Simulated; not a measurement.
Single-point calculation of K₃BrO

K₃BrO (5 atoms in the cell), computed with DFT PBE, scalar-relativistic, plane waves, PAW, no spin polarisation.

The structure derives from a Materials Project entry. Figures and captions count atoms from 1; the log counts them from 0 in places.

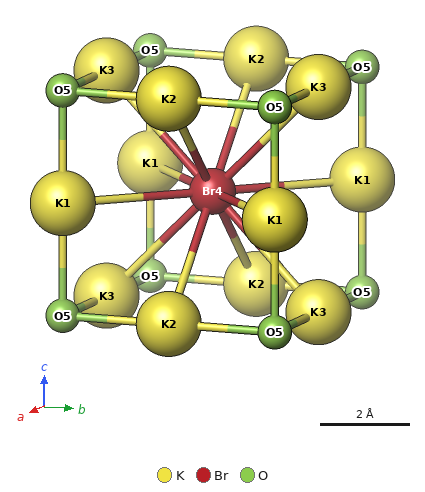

The structure (ball-and-stick view of the cell of the calculation, seen slightly off an axis; atoms are numbered from 1 in the order of the input).

## Input
```yaml
crystal:
  lattice:
    - [5.19026401, 0.0, 0.0]
    - [0.0, 5.19026401, 0.0]
    - [0.0, 0.0, 5.19026401]
  atoms:
    - { symbol: K, position: [0.0, 0.0, 0.5] }
    - { symbol: K, position: [0.0, 0.5, 0.0] }
    - { symbol: K, position: [0.5, 0.0, 0.0] }
    - { symbol: Br, position: [0.5, 0.5, 0.5] }
    - { symbol: O, position: [0.0, 0.0, 0.0] }
basis:
  ecutwfc: 420
kpoints:
  mp_grid: { grid: [6, 6, 6] }
hamiltonian:
  xc: pbe
scf:
  occupations: { method: gaussian, width: 0.05 }
output:
  forces: true
  stress: true
  eigenvalues: true
```

Run on 1 thread of an x86-64 CPU, shared host.

Launched with:
```bash
dft run input.yaml --threads 1 --pin off --max-ram 1228MiB --backend cpu --events-out ev --progress --plain --runs-dir out
```

## What the program printed
```
Engine: dft, x86_64-unknown-linux-gnu
Pseudopotentials: kind: paw
Pseudopotential: K, paw, valence charge 9, recommended cutoff 420 eV (normal), K.paw
Pseudopotential: Br, paw, valence charge 7, recommended cutoff 420 eV (normal), Br.paw
Pseudopotential: O, paw, valence charge 6, recommended cutoff 420 eV (normal), O.paw
Functional definition: PBE
  parameter kappa = 0.804
  parameter beta = 0.06672455060314922
  exchange = pbe_x(kappa = kappa, mu = beta*pi^2/3)
  correlation = pbe_c(beta = beta)
Crystal: 5 atoms, lattice volume = 139.820 Å³
Basis set: ecut = 420 eV, 2777 PW (Γ), exchange–correlation on 72×72×72 points (8 copies of the dense FFT grid, shifted against one another)
Bands: 25, of which v1, the nominal top of the filled ones, is band 20 counted from 1 (19 counted from 0)
Symmetry: 48 space group operations
Space group: Pm-3m (ITA 221), of the structure as read, at distance tolerance 5.2e-5 Å
k-points: 20 of 216
Non-local potential: K, projectors of the file, l = 0: 3, l = 1: 2, l = 2: 2
Non-local potential: Br, projectors of the file, l = 0: 2, l = 1: 2, l = 2: 2
Non-local potential: O, projectors of the file, l = 0: 2, l = 1: 2, l = 2: 1
PAW form: soft (Blöchl's): semilocal exchange-correlation on the pseudo side does not see the compensation charge
PAW one-centre angular grid: K, 110 points (default); XC on 64 Gauss nodes
PAW one-centre angular grid: Br, 110 points (default); XC on 64 Gauss nodes
PAW one-centre angular grid: O, 110 points (default); XC on 64 Gauss nodes
Initial density: superposition of atomic densities (neutral atoms: chi_scale 0, normalization atom), corrected by the library's trained network
Initial wavefunctions: pseudopotential atomic-orbital guess
Functional: x = pbe(κ = 0.804, μ = 0.2195149727645171), c = pbe(β = 0.06672455060314922)
SCF iter   1: F=—  HF=-7968.143126 eV  |F-HF|=—  |Δ(HF+E_count)|=         —  Δρ=5.67e-4  dr2=3.58e-4  ethr=1.77e-3  ⟨swp⟩=8.2  Hψ=2636  notcnv=0
preconditioner: auto → Resta (q_TF=auto, 2.215 Å⁻¹)  ε∞=2.8  [insulator: Δε(μ)=0.945 eV  Ē_g=13.832 eV  σ=0.050 eV  W_gap=1.00  n_scr=26 (ndim 8)  ℏωp=18.3 eV  f_vac=0.062  D(μ)=0.00/eV (n_scr^D=0)  ε∞_Penn≈2.8]
SCF iter   2: F=—  HF=-7968.141439 eV  |F-HF|=—  |Δ(HF+E_count)|=   1.69e-3  Δρ=3.16e-4  dr2=1.02e-4  ethr=8.95e-7  ⟨swp⟩=2.7  Hψ=1174  notcnv=0  defer=1
SCF iter   3: F=—  HF=-7968.141630 eV  |F-HF|=—  |Δ(HF+E_count)|=   1.91e-4  Δρ=1.32e-4  dr2=3.55e-5  ethr=2.54e-7  ⟨swp⟩=2.0  Hψ=809  notcnv=0
automatic band count: iteration 3 solves 24 bands in place of 25: the levels show a gap, and the empty bands left out lie too high to hold charge; the band table lists the bands solved (type scf.n_extra_bands for more)
SCF iter   4: F=—  HF=-7968.141246 eV  |F-HF|=—  |Δ(HF+E_count)|=   3.84e-4  Δρ=1.64e-4  dr2=3.46e-5  ethr=8.88e-8  ⟨swp⟩=2.0  Hψ=820  notcnv=0
SCF iter   5: F=—  HF=-7968.141242 eV  |F-HF|=—  |Δ(HF+E_count)|=   4.62e-6  Δρ=2.90e-5  dr2=1.13e-6  ethr=8.64e-8  ⟨swp⟩=2.0  Hψ=802  notcnv=0
SCF iter   6: F=-7968.141243 eV  HF=-7968.141242 eV  |F-HF|=7.02e-8  |Δ(HF+E_count)|=   7.41e-7  Δρ=4.63e-6  dr2=3.21e-8  ethr=2.50e-10  ⟨swp⟩=3.5  Hψ=2129  notcnv=0
SCF 1 converged in 6 iterations: F = -7968.141243 eV  dr2 = 3.21e-8
  greatest PAW one-centre occupation: 0.987 electrons in one spin orbital (limit 2), on the K atom at site 2 (counted from 0), in its partial waves of l = 0
```

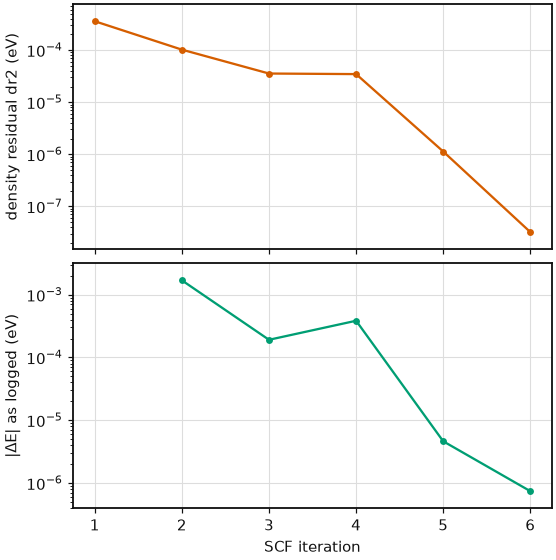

Convergence of the self-consistent field: density residual dr2 and size of the energy change against the SCF iteration. The residual falls at every step.

```
SCF converged after 6 iterations
Free energy (F): -7968.141243 eV
Harris-Foulkes:  -7968.141242 eV  (|F-HF|=7.02e-8)
Internal energy: -7968.141243 eV  (E = F + TS)
E sigma→0 (E₀):  -7968.141243 eV
Fermi energy:    5.256200 eV
--- Per-component energies (eV) ---
  E_band       = -320.770536
  E_kinetic    = 1073.298691
  E_local      = -2430.659369  (includes V_loc(G=0)·N_el)
  E_nonlocal   = 156.442453
  E_hartree    = 854.762469
  E_xc         = -746.577155
  E_vxc        = -696.010488  (∫ρ·V_xc dr)
  E_paw        = -4749.730430  (= ΣΔE_a)
  E_vpaw       = -133.369206  (= ΣTr[D̂ρ^β])
  E_aug_tail   = 0.002367  (compensation charges beyond the density's cutoff)
  E_ewald      = -2125.680269
  E_smearing   = -0.000000  (= −TS)
  E_closure    = -0.000000  (closes the sum)
  Σ components = -7968.141243   (vs F -7968.141243, Δ=0.00e0)
--- Forces (eV/Å), atoms counted from 1 ---
  atom   1  K      0.00000000    -0.00000000    -0.00000000
  atom   2  K      0.00000000    -0.00000000     0.00000000
  atom   3  K      0.00000000    -0.00000000     0.00000000
  atom   4  Br     0.00000000    -0.00000000    -0.00000000
  atom   5  O     -0.00000000    -0.00000000     0.00000000
  max |Σ_I F_I| component: 4.17e-29 eV/Å
--- Stress (GPa, compression-positive) ---
        1.027391       0.000000      -0.000000
       -0.000000       1.027391       0.000000
        0.000000       0.000000       1.027391
  P = ⅓ Tr σ = 1.0274 GPa (10.274 kbar)
--- Band table (eV; the first three rows and the last of 20) ---
  k-point 0: bands = ["-25.3683", "-25.2714", "-25.2714", "-10.7670", "-9.8849", "-9.1209", "-9.1209", "-9.1209", "-8.9205", "-8.9205", "-8.9205", "-8.5222", "-8.5222", "-8.5222", "1.1351", "1.1351", "1.1351", "4.7784", "4.7784", "4.7784", "5.7312", "7.4946", "7.4946", "9.0691"]
  k-point 1: bands = ["-25.3625", "-25.2769", "-25.2713", "-10.7760", "-10.0122", "-9.1042", "-9.1042", "-9.0592", "-8.9269", "-8.9269", "-8.9241", "-8.5327", "-8.5327", "-8.4036", "1.0049", "1.1199", "1.1199", "4.5324", "4.7478", "4.7478", "6.0970", "7.6785", "7.7415", "9.1924"]
  k-point 2: bands = ["-25.3475", "-25.2911", "-25.2711", "-10.7936", "-10.2018", "-9.0625", "-9.0625", "-8.9878", "-8.9474", "-8.9474", "-8.9312", "-8.5545", "-8.5545", "-8.1776", "0.7724", "1.0897", "1.0897", "4.1384", "4.6899", "4.6899", "6.8231", "8.1336", "8.2801", "9.5512"]
  k-point 19: bands = ["-25.3016", "-25.3016", "-25.3016", "-10.8383", "-10.7427", "-9.1825", "-9.1825", "-9.1825", "-8.7771", "-8.7771", "-8.7771", "-8.3889", "-8.3889", "-7.6545", "0.9573", "0.9573", "0.9573", "3.7567", "3.7567", "3.7567", "8.6222", "8.6222", "8.6222", "8.8550"]
```

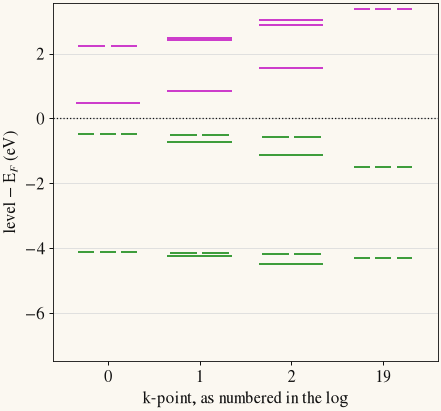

Kohn–Sham levels near the Fermi level (dotted) at the few k-points that the log prints; levels within 0.02 eV of each other stand side by side. Among these points the highest filled and lowest empty levels are 0.95 eV apart, which is the gap on the mesh.

## Results in brief

```csv
quantity,value
outcome,converged
space group (tolerance 0.01 Å),Pm-3m (221)
electrons treated,40
free energy,−7968.1412 eV
Fermi energy,5.256 eV
gap on the k-point mesh,0.95 eV
pressure,1.03 GPa
largest force (length of the vector),under 0.001 eV/Å
wall time,5.2 s
peak memory,0.43 GiB
```
